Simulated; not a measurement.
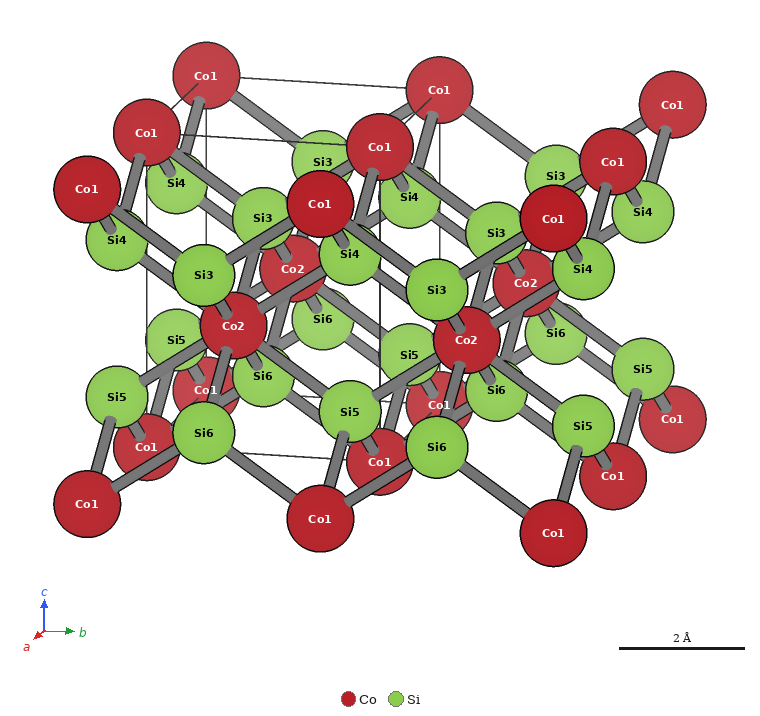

The structure of the first run (ball-and-stick view of the cell of the calculation, repeated 2 × 2 × 1, seen slightly off an axis; atoms are numbered from 1 in the order of the input). Near neighbours in the crystal (not all of them lie inside the picture): Co has 8 Si at 2.33 Å; Si has 4 Co at 2.33 Å.

**Mending a geometry relaxation on CoSi$_{2}$**

System: CoSi$_{2}$ (6 atoms in the cell, total charge +4).
Method of the first run: DFT, PBEsol, plane waves, PAW, no spin polarisation.

The structure derives from an entry of the Crystallography Open Database. Some settings of this run were made unusual or wrong on purpose. Text and figures count atoms from 1; the logs count them from 0 in places.

**Input file, the first run**
```yaml
crystal:
  lattice:
    - [2.73594158, 2.73594158, 0.0]
    - [-2.73594158, 2.73594158, 0.0]
    - [0.0, 0.0, 5.2168827797]
  atoms:
    - { symbol: Co, position: [0.0, 0.0, 0.0] }
    - { symbol: Co, position: [0.5, 0.5, 0.5] }
    - { symbol: Si, position: [0.0, 0.5, 0.75] }
    - { symbol: Si, position: [0.5, 0.0, 0.75] }
    - { symbol: Si, position: [0.5, 0.0, 0.25] }
    - { symbol: Si, position: [0.0, 0.5, 0.25] }
basis:
  ecutwfc: 420
kpoints:
  mp_grid: { grid: [10, 10, 8] }
hamiltonian:
  xc: pbesol
scf:
  occupations: { method: gaussian, width: 0.1 }
  max_iter: 60
output:
  forces: true
  eigenvalues: true
  stress: true
relax:
  adjacent_minimum: "off"
  f_tol: 0.008
  max_steps: 40
  cell: { stress_tol: 0.015, fix: [a, b, gamma] }
total_charge: 4
```

Command:
```bash
dft run input.yaml --threads 1 --pin off --max-ram 2560MiB --backend cpu --events-out ev --progress --plain --runs-dir out
```

Hardware: 1 thread of Arm Neoverse V1, 24 GiB of memory available, shared host.

**Output, shortened to warnings, some set-up lines, iterations and results (the first run)**
```
Basis set: ecut = 420 eV, 1529 PW (Γ), exchange–correlation on 54×54×72 points (8 copies of the dense FFT grid, shifted against one another)
Symmetry: 32 space group operations
k-points: 105 of 800
Initial density: superposition of atomic densities (neutral atoms scaled as one to the charged cell's electrons: chi_scale 0, normalization atom), corrected by the library's trained network
[...]
SCF iter   1: F=—  HF=-12843.056530 eV  |F-HF|=—  |Δ(HF+E_count)|=         —  Δρ=9.35e-1  dr2=4.56e2  ethr=1.77e-3  ⟨swp⟩=6.7  Hψ=15189  notcnv=0  defer=2
SCF iter   2: F=—  HF=-12744.752142 eV  |F-HF|=—  |Δ(HF+E_count)|=    9.83e1  Δρ=5.97e-1  dr2=1.33e2  ethr=1.77e-3  ⟨swp⟩=6.6  Hψ=15533  notcnv=0  defer=106
SCF iter   3: F=—  HF=-12731.593358 eV  |F-HF|=—  |Δ(HF+E_count)|=    1.32e1  Δρ=3.21e-1  dr2=8.04e1  ethr=1.77e-3  ⟨swp⟩=4.8  Hψ=10888  notcnv=0  defer=74
SCF iter   4: F=—  HF=-12726.552151 eV  |F-HF|=—  |Δ(HF+E_count)|=    5.04e0  Δρ=4.35e-1  dr2=9.16e1  ethr=1.77e-3  ⟨swp⟩=4.6  Hψ=9234  notcnv=0  defer=105
SCF iter   5: F=—  HF=-12722.861466 eV  |F-HF|=—  |Δ(HF+E_count)|=    3.69e0  Δρ=2.33e-1  dr2=2.70e1  ethr=1.77e-3  ⟨swp⟩=3.8  Hψ=7945  notcnv=0  defer=64
[... 129 lines ...]
SCF iter   4: F=—  HF=-12710.871713 eV  |F-HF|=—  |Δ(HF+E_count)|=  2.06e-10  Δρ=1.58e-6  dr2=1.47e-9  ethr=5.26e-12  ⟨swp⟩=1.0  Hψ=3047  notcnv=0
SCF iter   5: F=—  HF=-12710.871713 eV  |F-HF|=—  |Δ(HF+E_count)|=  1.31e-10  Δρ=1.97e-7  dr2=9.38e-12  ethr=3.19e-12  ⟨swp⟩=1.7  Hψ=3322  notcnv=0
SCF iter   6: F=-12710.871713 eV  HF=-12710.871713 eV  |F-HF|=0.00e0  |Δ(HF+E_count)|=  7.28e-12  Δρ=2.93e-8  dr2=2.11e-13  ethr=1.00e-12  ⟨swp⟩=5.6  Hψ=13135  notcnv=0
SCF 14 converged in 6 iterations: F = -12710.871713 eV  dr2 = 2.11e-13
relax step  14: F+E_penalty+E_count = -12710.87171251 eV  Δ(F+E_penalty+E_count) = -1.695e-5 eV  max|allowed force component| = 6.014e-17 eV/Å  Δτ_max = 0.0000 Å  P = +4.641 …
basis re-selected at this cell: Δ(F+E_penalty+E_count) = -1.695e-5 eV, ΔP = -0.002 GPa vs the last step (what re-selecting the basis moved, of the pressure what is left beyond the Pulay correction that the steps carried, after the strain that the cell walked since its last selection, with what the …
SCF converged after 6 iterations
Free energy (F): -12710.871713 eV
Harris-Foulkes:  -12710.871713 eV  (|F-HF|=0.00e0)
Internal energy: -12710.848603 eV  (E = F + TS)
E sigma→0 (E₀):  -12710.860158 eV
Entropy (-TS):   -0.023109 eV (-3.852 meV/atom)
Fermi energy:    8.706284 eV
--- Per-component energies (eV) ---
  E_band       = -747.851905
  E_kinetic    = 1005.258003
  E_local      = -8561.879596  (includes V_loc(G=0)·N_el)
  E_nonlocal   = 972.940712
  E_hartree    = 3665.888354
  E_xc         = -490.916494
  E_vxc        = -540.535775  (∫ρ·V_xc dr)
  E_paw        = -4941.699947  (= ΣΔE_a)
  E_vpaw       = -955.411984  (= ΣTr[D̂ρ^β])
  E_aug_tail   = 0.000055  (compensation charges beyond the density's cutoff)
  E_ewald      = -4360.942771
  E_core_change = 0.503081  (= ΣΔE_core)
  E_smearing   = -0.023109  (= −TS)
  E_closure    = 0.000000  (closes the sum)
  E_deformation_potential = 70.069666  (in the stress; not in F)
  Σ components = -12710.871713   (vs F -12710.871713, Δ=0.00e0)
--- Forces (eV/Å), atoms counted from 1 ---
  atom   1  Co     0.00000000    -0.00000000     0.00000000
  atom   2  Co     0.00000000    -0.00000000     0.00000000
  atom   3  Si    -0.00000000    -0.00000000    -0.00000000
  atom   4  Si     0.00000000     0.00000000    -0.00000000
  atom   5  Si    -0.00000000    -0.00000000     0.00000000
  atom   6  Si     0.00000000     0.00000000    -0.00000000
  max |Σ_I F_I| component: 1.39e-16 eV/Å
--- Stress (GPa, compression-positive) ---
        6.960169      -0.000000       0.000000
        0.000000       6.960169       0.000000
        0.000000       0.000000       0.001653
  P = ⅓ Tr σ = 4.6407 GPa (46.407 kbar)
--- Relaxed structure (11 steps of the walk, 11 accepted, 3 SCFs on fresh bases) ---
  F+E_penalty+E_count = -12710.87171251 eV   max|allowed force component| = 6.014e-17 eV/Å   (the final SCF, on the basis selected at the relaxed cell)
  cell:  # Å, volume = 92.7405 Å³
    - [2.73594158, 2.73594158, 0.0]
    - [-2.73594158, 2.73594158, 0.0]
    - [0.0, 0.0, 6.194782024464816]
[...]
```

Question: What went wrong, and how is the input to be mended?

Answer: This input holds a deliberate fault: a charge that the system can't hold (`total_charge`). So large a charge makes the cell unphysical, and its energy depends on the uniform background. The program still converged; that alone doesn't make its numbers results for the intended system.

A run of the same system that converges differs from this input as follows (lines with − go, lines with + come):
```diff
-  max_iter: 60
-total_charge: 4
```

**Output, shortened to warnings, some set-up lines, iterations and results (the second run)**
```
Basis set: ecut = 420 eV, 1529 PW (Γ), exchange–correlation on 54×54×72 points (8 copies of the dense FFT grid, shifted against one another)
Symmetry: 32 space group operations
k-points: 105 of 800
Initial density: superposition of atomic densities (neutral atoms: chi_scale 0, normalization atom), corrected by the library's trained network
[...]
SCF iter   1: F=—  HF=-12675.348703 eV  |F-HF|=—  |Δ(HF+E_count)|=         —  Δρ=1.62e-2  dr2=1.39e-1  ethr=1.77e-3  ⟨swp⟩=6.1  Hψ=14355  notcnv=0  defer=4
SCF iter   2: F=—  HF=-12675.335891 eV  |F-HF|=—  |Δ(HF+E_count)|=   1.28e-2  Δρ=4.82e-3  dr2=1.71e-2  ethr=2.79e-4  ⟨swp⟩=2.0  Hψ=4548  notcnv=0  defer=89
SCF iter   3: F=—  HF=-12675.334758 eV  |F-HF|=—  |Δ(HF+E_count)|=   1.13e-3  Δρ=1.06e-3  dr2=1.54e-3  ethr=3.42e-5  ⟨swp⟩=1.4  Hψ=3328  notcnv=0  defer=89
SCF iter   4: F=—  HF=-12675.334862 eV  |F-HF|=—  |Δ(HF+E_count)|=   1.04e-4  Δρ=3.75e-4  dr2=1.85e-4  ethr=3.09e-6  ⟨swp⟩=2.1  Hψ=4396  notcnv=0  defer=89
SCF iter   5: F=—  HF=-12675.334883 eV  |F-HF|=—  |Δ(HF+E_count)|=   2.13e-5  Δρ=9.33e-5  dr2=7.00e-6  ethr=3.71e-7  ⟨swp⟩=2.2  Hψ=4367  notcnv=0  defer=89
[... 52 lines ...]
SCF iter   7: F=-12675.347946 eV  HF=-12675.347946 eV  |F-HF|=0.00e0  |Δ(HF+E_count)|=  5.46e-12  Δρ=1.37e-8  dr2=8.29e-14  ethr=1.00e-12  ⟨swp⟩=1.0  Hψ=3255  notcnv=0
SCF iter   8: F=-12675.347946 eV  HF=-12675.347946 eV  |F-HF|=3.64e-12  |Δ(HF+E_count)|=  3.64e-12  Δρ=8.19e-9  dr2=3.07e-14  ethr=1.00e-12  ⟨swp⟩=1.0  Hψ=3255  notcnv=0
SCF iter   9: F=-12675.347946 eV  HF=-12675.347946 eV  |F-HF|=1.82e-12  |Δ(HF+E_count)|=  1.82e-12  Δρ=4.51e-9  dr2=9.01e-15  ethr=1.00e-12  ⟨swp⟩=2.0  Hψ=8617  notcnv=0
SCF 7 converged in 9 iterations: F = -12675.347946 eV  dr2 = 9.01e-15
relax step   7: F+E_penalty+E_count = -12675.34794595 eV  Δ(F+E_penalty+E_count) = +1.099e-6 eV  max|allowed force component| = 4.163e-17 eV/Å  Δτ_max = 0.0000 Å  P = -4.669 …
basis re-selected at this cell: Δ(F+E_penalty+E_count) = +1.099e-6 eV, ΔP = -0.000 GPa vs the last step (what re-selecting the basis moved, of the pressure what is left beyond the Pulay correction that the steps carried, after the strain that the cell walked since its last selection, with what the …
SCF converged after 9 iterations
Free energy (F): -12675.347946 eV
Harris-Foulkes:  -12675.347946 eV  (|F-HF|=1.82e-12)
Internal energy: -12675.336633 eV  (E = F + TS)
E sigma→0 (E₀):  -12675.342290 eV
Entropy (-TS):   -0.011313 eV (-1.885 meV/atom)
Fermi energy:    12.710915 eV
--- Per-component energies (eV) ---
  E_band       = -572.339465
  E_kinetic    = 1094.758005
  E_local      = -8196.979469  (includes V_loc(G=0)·N_el)
  E_nonlocal   = 1007.032810
  E_hartree    = 3561.151098
  E_xc         = -543.931179
  E_vxc        = -609.506899  (∫ρ·V_xc dr)
  E_paw        = -4963.004961  (= ΣΔE_a)
  E_vpaw       = -989.946244  (= ΣTr[D̂ρ^β])
  E_aug_tail   = 0.000147  (compensation charges beyond the density's cutoff)
  E_ewald      = -4634.866164
  E_core_change = 0.503081  (= ΣΔE_core)
  E_smearing   = -0.011313  (= −TS)
  E_closure    = -0.000000  (closes the sum)
  Σ components = -12675.347946   (vs F -12675.347946, Δ=0.00e0)
--- Forces (eV/Å), atoms counted from 1 ---
  atom   1  Co    -0.00000000    -0.00000000     0.00000000
  atom   2  Co     0.00000000    -0.00000000     0.00000000
  atom   3  Si     0.00000000     0.00000000    -0.00000000
  atom   4  Si     0.00000000     0.00000000     0.00000000
  atom   5  Si     0.00000000     0.00000000    -0.00000000
  atom   6  Si     0.00000000     0.00000000     0.00000000
  max |Σ_I F_I| component: 1.19e-18 eV/Å
--- Stress (GPa, compression-positive) ---
       -7.002720      -0.000000       0.000000
       -0.000000      -7.002720       0.000000
        0.000000       0.000000      -0.000145
  P = ⅓ Tr σ = -4.6685 GPa (-46.685 kbar)
--- Relaxed structure (5 steps of the walk, 5 accepted, 2 SCFs on fresh bases) ---
  F+E_penalty+E_count = -12675.34794595 eV   max|allowed force component| = 4.163e-17 eV/Å   (the final SCF, on the basis selected at the relaxed cell)
  cell:  # Å, volume = 77.0104 Å³
    - [2.73594158, 2.73594158, 0.0]
    - [-2.73594158, 2.73594158, 0.0]
    - [0.0, 0.0, 5.144053670422259]
  atoms:
[...]
```

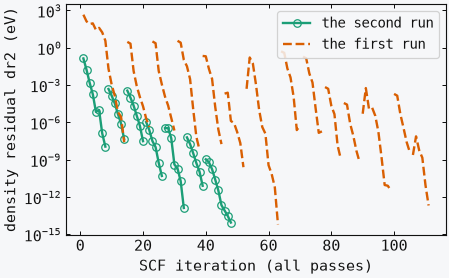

Convergence of the two runs: density residual dr2 against the SCF iteration. A break in a curve parts two SCF passes. The second run takes 48 iterations in all, and the first run takes 111.

**The two runs side by side**

```csv
quantity,the first run,the second run
outcome,converged,converged
free energy per atom (eV),−2118.4786,−2112.5580
"energy per atom, smearing taken to zero (eV)",−2118.4767,−2112.5570
gap on the mesh (eV),0.00,0.00
pressure (GPa),4.64,−4.67
volume per atom (Å³),15.46,12.84
largest force (eV/Å),0.000,0.000
SCF iterations,111,48
irreducible k-points,105,105
wall time (shared host),4.8 min,2 min
```

The total energies belong to different systems, so their difference says nothing on which is more stable or more accurate. The pressure goes from 4.64 to −4.67 GPa. The volume per atom goes from 15.46 to 12.84 Å³. A charged cell is computed with a uniform neutralising background, so its energy and pressure depend on the cell and aren't those of a real crystal. The SCF takes 48 iterations over all geometry steps against 111. On the same kind of shared host the second run took about 0.42 times as long.

Notes on the second run: The run has no spin polarisation, so a magnetic state may lie lower.
